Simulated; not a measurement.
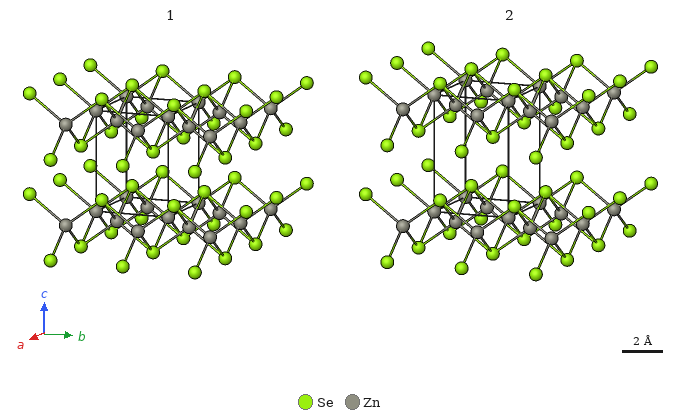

Two geometries of a crystal of ZnSe (set up in P4/nmm), drawn at one scale. One is the start of a relaxation, the other its converged end. A ball-and-stick model of the cell of the calculation, repeated 2 × 2 × 1 with one cell outlined, seen slightly off an axis.

These are results of Kohn-Sham DFT of a periodic cell, LDA, built-in PAW, not measurements. Set-up: plane-wave cutoff 420 eV; k-point mesh 5 × 5 × 4; occupations fermi-dirac; smearing width 0.05 eV; no spin polarisation; target pressure 0 GPa; cell and atoms relaxed; force threshold 0.01 eV/Å; at most 40 steps.

> Which geometry has the lower energy?

Structure 1 is the relaxed one. The run lets cell and atoms move. The largest moves relative to the cell, 0.18 Å, are those of Se atoms. Zn stays in place. Cell: a = b 4.108 → 3.990 Å (−2.9 %), c 6.070 → 5.232 Å (−13.8 %). Volume −18.7 %. Some distances before and after: Se–Zn 2.540 → 2.476 Å. The space group stays P4/nmm (No. 129). After 6 accepted moves (7 points after the start) the energy has fallen by 50.8 meV per atom. Largest force component: 0.63 eV/Å at the start, 0.0013 eV/Å at the end. The pressure goes from −4.68 to −0.02 GPa. At 1 point the geometry stayed and the basis and grid were re-selected for the new cell (energy shift of 0.8 meV per atom at most each time).

Limits of the set-up: without a dispersion correction the spacing of layers or molecules that only dispersion holds together is unreliable.

The LDA cell relaxation behind this (4 atoms in its input) needed 16 s (wall time) on 2 threads of Arm Neoverse V2, with a peak memory of 0.4 GiB. The command was `dft run input.yaml --threads 2 --pin off --max-ram 5632MiB --backend cpu --events-out ev --progress --plain --runs-dir out`. The host was shared, so the time is rough. The program was a development build.
